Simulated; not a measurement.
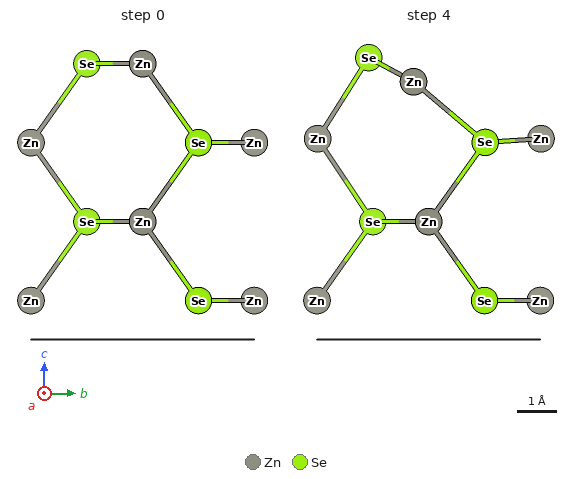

The structure of a slab of composition ZnSe (cut from the F-43m phase) before (left) and after (right) a constrained relaxation, at one scale.

Style: ball-and-stick. Shown: the cell of the calculation, outlined in the plane, without the vacuum (origin shifted), along the a axis.

Case: clean slab, lower planes held. The slab is the (1 1 0) face of ZnSe. 8 atoms are held fixed.

Level of theory: DFT PBE, scalar-relativistic, plane waves, PAW. (plane-wave cutoff 420 eV; k-point mesh 2 × 3 × 1; occupations gaussian; smearing width 0.05 eV; no spin polarisation; dipole correction; atoms relaxed in a fixed cell; force threshold 0.03 eV/Å; at most 70 steps)

Summarise the run.

After 4 geometry steps the energy has fallen by 0.927 eV per cell of the calculation. Largest force component left free by the constraints: 1.1 eV/Å at the start, 0.025 eV/Å at the end. The largest moves, 0.60 Å, are those of Zn atoms. By element the largest moves are Zn 0.60 Å, Se 0.19 Å. The cell stays as it was. Some distances before and after: Se–Zn 2.482 → 2.556 Å, Se–Zn 2.482 → 2.410 Å, Se–Zn 2.482 → 2.459 Å, Se–Zn 2.482 → 2.498 Å. Among the angles between lasting bonds that change: Zn–Se–Zn 109.5° → 92.1°, Zn–Se–Zn 109.5° → 94.7°, Se–Zn–Se 109.5° → 122.0°.

A run of the PBE relaxation behind this (16 atoms in its input) took 47 s (wall time) on 4 threads of Intel Xeon 6975P-C (Granite Rapids), with a peak memory of 2.3 GiB. Launch command: `dft run input.yaml --threads 4 --pin off --max-ram 12288MiB --backend cpu --events-out ev --progress --plain --runs-dir out`. The host was shared with other jobs. The program was a development build.
